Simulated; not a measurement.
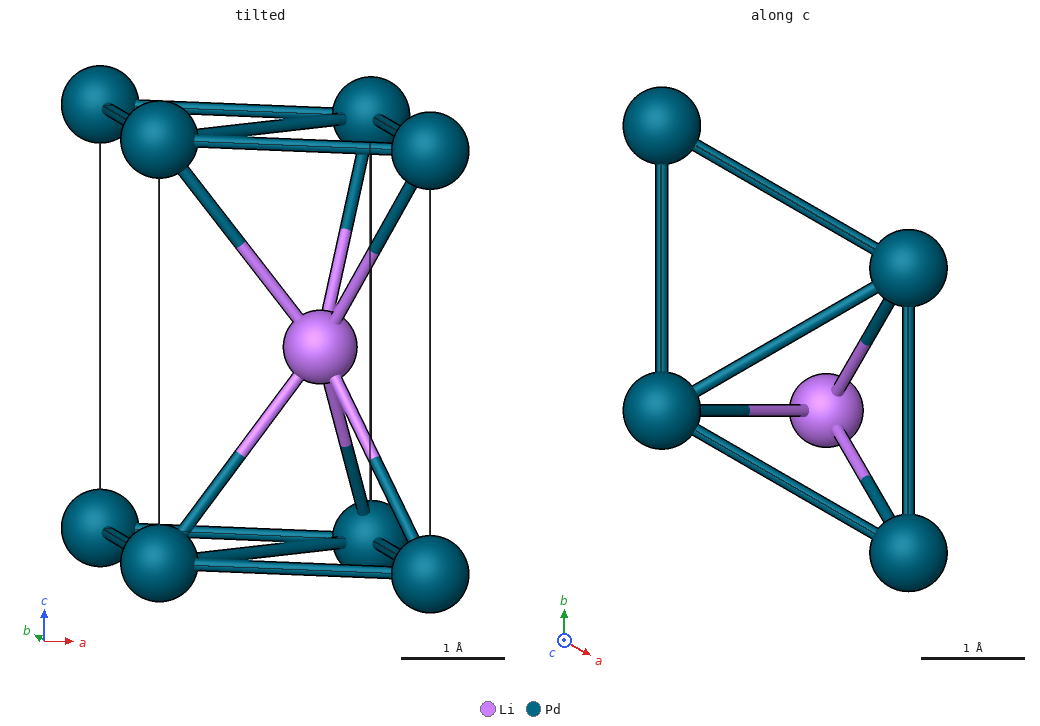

Crystal structure, ball-and-stick style, seen slightly off an axis and along the c axis. The wireframe shows the conventional unit cell.

The lattice constants are a = 2.767 Å, b = 2.767 Å, c = 4.149 Å, α = 90.00°, β = 90.00°, γ = 120.00°.

**Count the atoms and give the formula.**

LiPd. The cell holds 1 Li, 1 Pd, counting shared atoms by their share.

**Determine the space group.**

P-6m2 (No. 187), with Li on 1f and Pd on 1a.

**Is the bonded network molecular, chain-like, layered or three-dimensional?**

The bonds build a three-dimensional framework.

The structure comes from a structure as deposited in the Crystallography Open Database. Earlier steps of the study may have refined or changed the cell and positions. The program was used for an electronic-structure calculation on it.

Cost: the r2SCAN single point behind this (2 atoms in its input) took 5.1 s on one thread (processor not recorded). Command: `dft run input.yaml --threads 1 --pin off --max-ram 1228MiB --backend cpu --events-out ev --progress --plain --runs-dir out`. The program was a development build.
